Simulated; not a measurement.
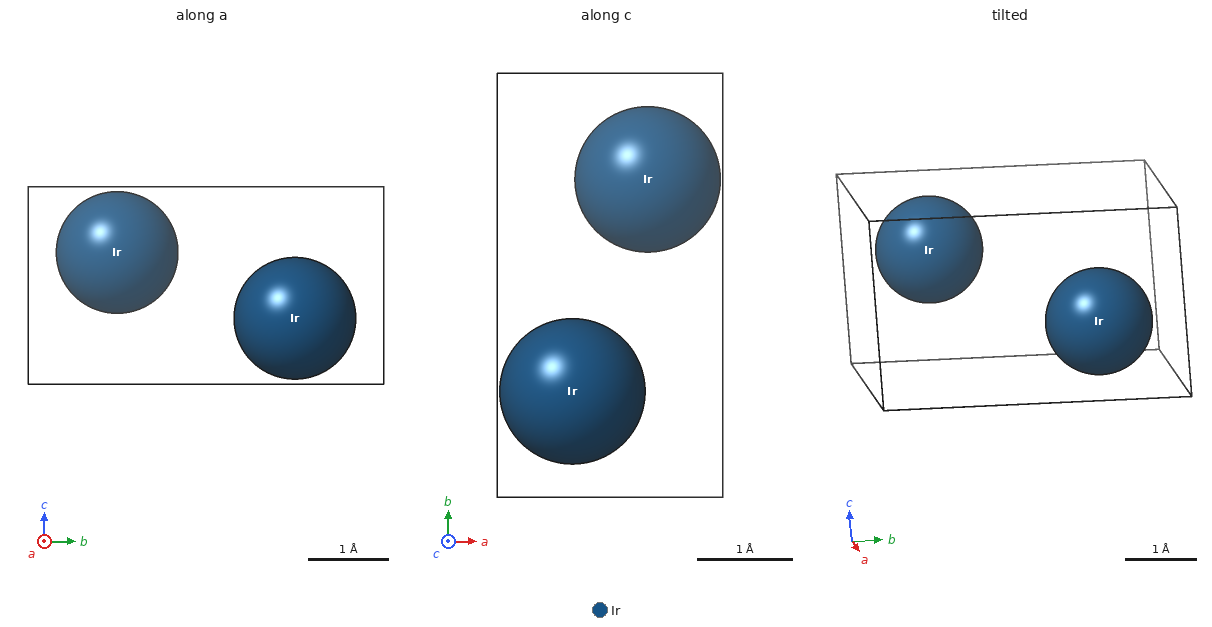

Drawn in the spheres-only manner and seen along the a axis, along the c axis and slightly off an axis. The frame is the conventional unit cell; atoms at its boundary are shown with their periodic copies.

The lattice constants are a = 2.641 Å, b = 4.462 Å, c = 2.754 Å, α = 90.00°, β = 115.92°, γ = 90.00°.

> How many atoms make up the cell?

2 (iridium), counting shared atoms by their share.

> Which space group does it belong to?

P2_1/m (No. 11), with Ir on 2e.

It goes back to a structure listed in the Materials Project. The cell was then strained or its atoms displaced on purpose. A calculation with the program used it as input.

The PBE single point behind this (2 atoms in its input) took 29 s of wall time on one thread of Arm Neoverse V1, with a peak memory of 0.76 GiB. The host was shared, so the time is rough. The program was a development build.
